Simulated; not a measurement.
MoS₂

Input

```
crystal:
  lattice:
    - [3.2699360711, 0.0, 0.0]
    - [-1.6349680355, 2.8318477062, 0.0]
    - [0.0, 0.0, 6.3955418068]
  atoms:
    - { symbol: Mo, position: [0.0, 0.0, 0.5] }
    - { symbol: S, position: [0.6666666667, 0.3333333333, 0.74468068] }
    - { symbol: S, position: [0.3333333333, 0.6666666667, 0.25531932] }
hamiltonian:
  xc: blyp
  pseudopotentials: { kind: paw }
  dispersion: d3bj
kpoints:
  mp_grid: { grid: [9, 9, 4] }
scf:
  occupations: { method: fermi_dirac, width: 0.05 }
output:
  forces: true
  stress: true
  eigenvalues: true
  write_density: true
  write_potential: true
  elf: true
  volumetric_format: npy
```

Launched as:

```sh
dft run input.yaml --threads 2 --pin off --max-ram 5120MiB --backend cpu --events-out ev --progress --plain --runs-dir out
```

Below, planes, directions and counts refer to the conventional cell (a = 3.27 Å, b = 3.27 Å, c = 6.40 Å, α = 90.00°, β = 90.00°, γ = 120.00°).

Space group P-3m1; a cell that goes back to a database of computed crystals (as listed there, or changed since), not necessarily the ambient phase; computed pressure about −4 GPa in this cell.

The calculation used Kohn-Sham DFT of a periodic cell, BLYP with D3(BJ), built-in PAW.

The density is the valence pseudo-density of a PAW calculation; it isn't the true density close to the nuclei.

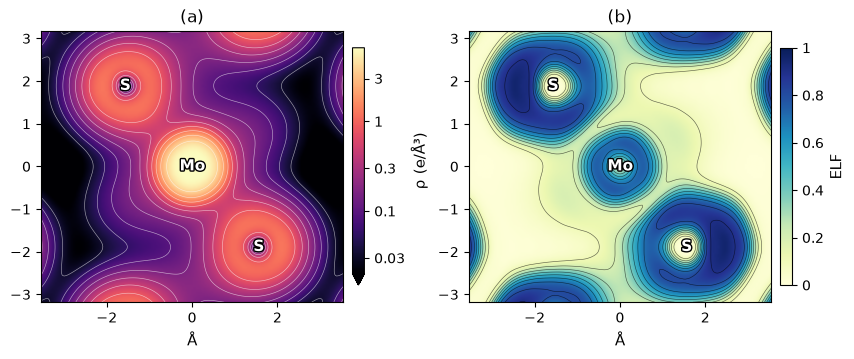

Figure 1. (a) valence charge density (pseudo); (b) ELF on the (110) plane of the conventional cell.

### Read the bonding off the picture.

Atoms in the plane: Mo and S. Mo–S (2.45 Å): ρ is about 0.53 e/Å³ halfway; the ELF peaks at about 0.85 in the valence shell of S, 0.8 Å from its nucleus, and is about 0.40 at the midpoint. Between the atoms the lowest density in this plane is 0.009 e/Å³. The features right at Mo lie inside the PAW spheres, where the map follows smoothed inner orbitals and isn't to be read closely.

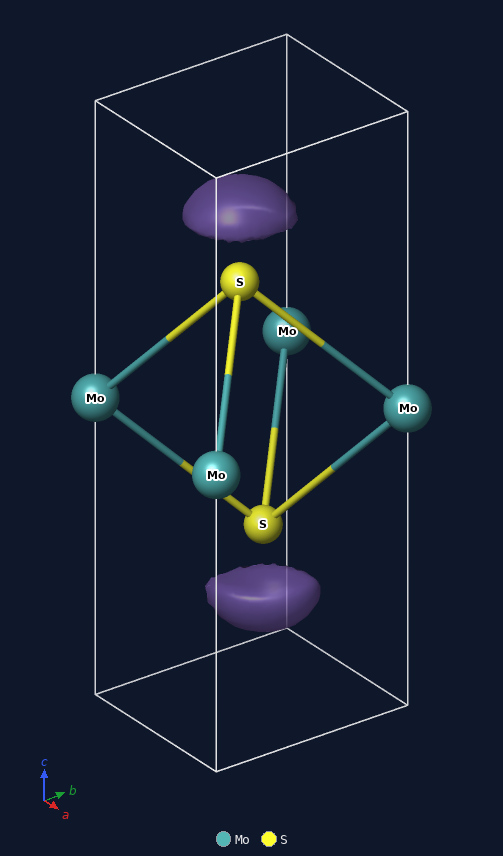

Figure 2. Isosurface of the electron localisation function at 0.9 (purple), seen slightly off an axis. Core shells and regions of very low density are left out. Sticks mark near contacts.

### Identify the bonds, lone pairs and shells in this picture.

At this value the surface marks out two lobes on S, pointing away from the bonds (lone pairs), counted in one cell of 3 atoms. Any copies at cell faces, edges or corners count once.

### Does the calculation make it a metal, or give it a gap?

It has no gap at the Fermi level in this calculation; for some compounds with open d or f shells that is a failure of the functional, or of the magnetic order tried, and not a property.

Cost: the BLYP+D3(BJ) single point behind this (3 atoms in its input) took 0.63 s of wall time on 2 threads of AMD EPYC 9B45 (Zen 5), with a peak memory of 0.42 GiB. The host was shared, and the program was a development build.
